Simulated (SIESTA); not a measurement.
## Energy of WTe₂ along an even scaling of the cell

System: WTe₂ (6 atoms in the cell).
Method: Kohn-Sham DFT of a periodic cell, LDA, PseudoDojo 0.4 standard, converted to PSML, no spin polarisation (SIESTA 5.4.2).

The 7 runs differ only in the geometry, by an even scaling of the cell at fixed fractional positions. The structure derives from a Materials Project entry.

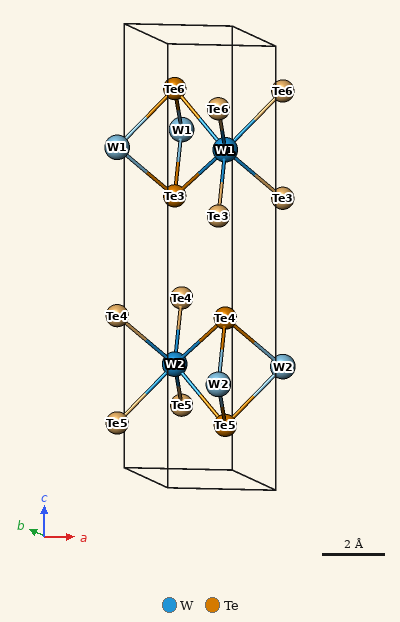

Figure 1. The structure of run 4 (ball-and-stick view of the cell of the calculation, seen slightly off an axis; neighbours outside the cell are drawn fainter; atoms are numbered from 1 in the order of the input). An atom can appear more than once, as a periodic image.

**Input of run 4**
```
SystemName                      Te2W
SystemLabel                     Te2W
NumberOfSpecies                 2
NumberOfAtoms                   6
%block ChemicalSpeciesLabel
  1  74 W
  2  52 Te
%endblock ChemicalSpeciesLabel

LatticeConstant                 1.0 Ang
%block LatticeVectors
     3.5615466478     0.0000000000     0.0000000000
    -1.7807733239     3.0843898738     0.0000000000
     0.0000000000     0.0000000000    14.8472257000
%endblock LatticeVectors
AtomicCoordinatesFormat         Fractional
%block AtomicCoordinatesAndAtomicSpecies
     0.6666666667     0.3333333333     0.7500000000  1  W
     0.3333333333     0.6666666667     0.2500000000  1  W
     0.3333333333     0.6666666667     0.6291849000  2  Te
     0.6666666667     0.3333333333     0.3708151000  2  Te
     0.6666666667     0.3333333333     0.1291849000  2  Te
     0.3333333333     0.6666666667     0.8708151000  2  Te
%endblock AtomicCoordinatesAndAtomicSpecies

%block kgrid.MonkhorstPack
    7   0   0  0.0
    0   7   0  0.0
    0   0   2  0.0
%endblock kgrid.MonkhorstPack
XC.Functional                   LDA
XC.Authors                      PW92
PAO.BasisSize                   DZP
PAO.EnergyShift                 0.003 Ry
Mesh.Cutoff                     800 Ry
OccupationFunction              FD
ElectronicTemperature           0.05 eV
MaxSCFIterations                120
SCF.MustConverge                false
SCF.Mixer.Method                Pulay
SCF.Mixer.Weight                0.25
SCF.Mixer.History               8
SCF.DM.Tolerance                5.0e-05
SCF.H.Tolerance                 1.0e-03 eV
WriteForces                     true
Charge.Mulliken                 end
%block PAO.Basis
  W 5
  n=5 0 2
    3.045 0.000
  n=6 0 2
    7.565 0.000
  n=5 1 2
    3.655 0.000
  n=6 1 1
    7.565
  n=5 2 2
    6.615 0.000
  Te 4
  n=5 0 2
    5.613 0.000
  n=5 1 2
    7.253 0.000
  n=4 2 2
    3.260 0.000
  n=5 2 1
    7.253
%endblock PAO.Basis
```

Command:
```bash
siesta < Te2W.fdf > Te2W.out 2>&1
```

Run 3 differs from it as follows:
```diff
-     3.5615466478     0.0000000000     0.0000000000
-    -1.7807733239     3.0843898738     0.0000000000
-     0.0000000000     0.0000000000    14.8472257000
+     3.5376429299     0.0000000000     0.0000000000
+    -1.7688214650     3.0636886469     0.0000000000
+     0.0000000000     0.0000000000    14.7475768875
```

**Results, with one run withheld**

| run | volume per atom (Å³) | free energy per atom, from the lowest run given (meV) | pressure (GPa) | gap on the mesh (eV) |
| --- | --- | --- | --- | --- |
| 1 | 25.552 | 13.93 | 5.17 | 1.22 |
| 2 | 26.096 | 1.02 | 2.48 | 1.21 |
| 3 | 26.640 | ? | ? | ? |
| 4 | 27.183 | 0.00 | −2.02 | 1.20 |
| 5 | 27.727 | 10.18 | −3.93 | 1.19 |
| 6 | 28.271 | 26.53 | −5.66 | 1.19 |
| 7 | 28.814 | 48.35 | −7.17 | 1.18 |

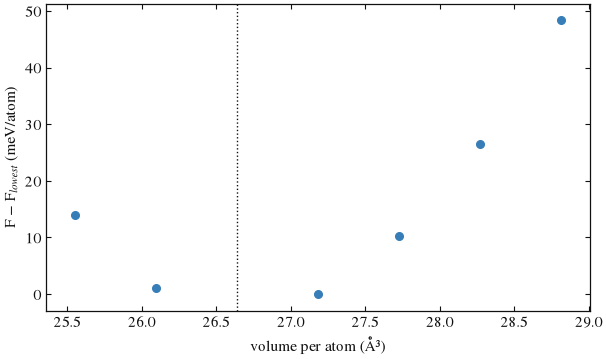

Figure 2. Free energy per atom of the runs given; the dotted line marks run 3.

Estimate the energy of run 3 from the others.

A cubic polynomial in V^(−2/3) (the Birch–Murnaghan form), fitted to the 6 runs given, misses them by under 0.01 meV per atom. With x = V^(−2/3) − 0.11048 Å⁻², it reads F = 0.63879 − 5089.5 x + 1.6278e+06 x² + 2.9165e+06 x³ (meV per atom). At run 3 it gives −3.32 meV per atom, and the run itself gives −3.32. The slope of the fit gives a pressure −dF/dV of 0.11 GPa there, and the run prints 0.12 GPa. The fit has its minimum at 26.666 Å³ per atom, where V d²F/dV² gives 110 GPa. Cell shape and fractional positions are held, so this is the stiffness under even scaling; the relaxed bulk modulus wasn't computed and can be far lower in a crystal of layers, chains or molecules like this one. The gap on the mesh goes, without turning, from 1.22 eV in run 1 to 1.18 eV in run 7; run 3 has 1.21 eV. These are gaps of this functional on this mesh, which can miss the band edges; they aren't the measured gap.

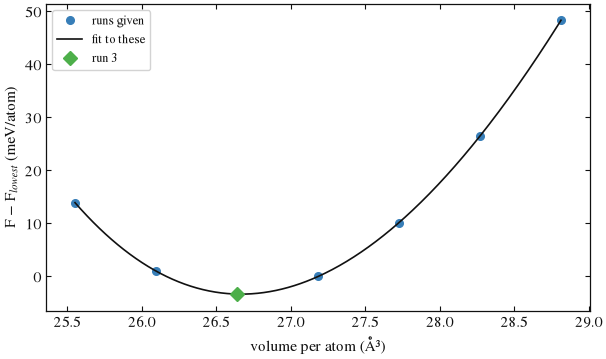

Figure 3. The fit and the withheld run.

**Some lines of the output (run 3)**
```
[...]
outcell: Cell volume (Ang**3)        :    159.8377
stepf: Fermi-Dirac step function
siesta: Etot    =    -15513.324307
siesta: FreeEng =    -15513.324308
        iscf     Eharris(eV)        E_KS(eV)     FreeEng(eV)     dDmax    Ef(eV) dHmax(eV)
siesta: E_KS(eV) =           -15518.2708
siesta: E_KS - E_eggbox =    -15518.2708
siesta: Etot    =    -15518.270840
siesta: FreeEng =    -15518.270841
siesta:         Fermi =      -4.205541
siesta: Cell volume =        159.837726 Ang**3
    Orbital volume contribution        =           5.848111 eV
```

Notes: Points of doubt noted for this run: mulliken charges of long orbitals. Spin–orbit coupling is left out, which matters for W. With a small basis of atomic orbitals these values can differ much from converged plane-wave results.

Time and hardware: 7 timed runs behind this (LDA single point; inputs of 6 atoms) took 87 to 96 s of wall time each (median 93 s), on one thread of Arm Neoverse V2. The hosts were shared, so the times are rough.
